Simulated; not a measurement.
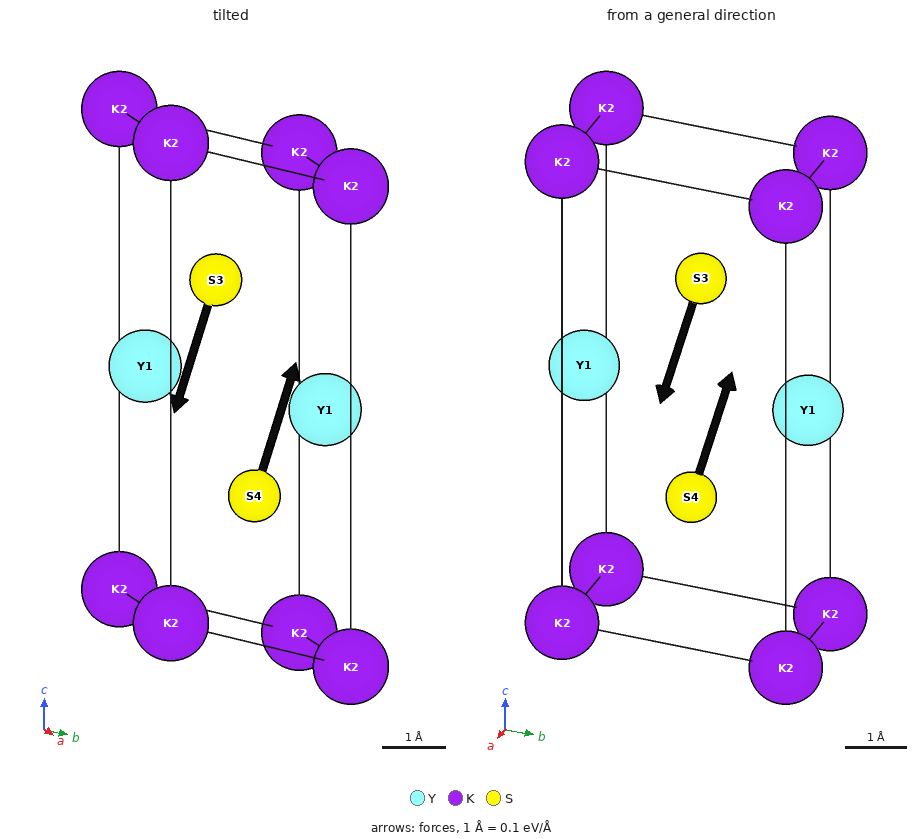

Figure: spheres-only view slightly off an axis and from a general direction. The simulation cell is outlined; an atom on or near a face, edge or corner is repeated at each equivalent position. The arrows are the computed forces on the atoms.

System: KYS2. The calculation used DFT, PAW plane waves, r2SCAN, with plane waves up to 500 eV, k-point mesh 8×8×8, Gaussian smearing of 0.028 eV, no spin polarisation.

> Would an optimiser stop at this geometry?

No. The atoms still feel forces of up to about 0.19 eV/Å, above a usual threshold of 0.01 to 0.03 eV/Å.

> On which atom is the force largest?

S3 and S4, about 0.19 eV/Å.

Provenance: a measured structure from the Crystallography Open Database, scaled to 104.3 % of the listed volume; not relaxed. It went into a calculation with the program.

The run behind this (4 atoms in its input) took 43 s of wall time on one thread (processor not recorded). The program was a development build.
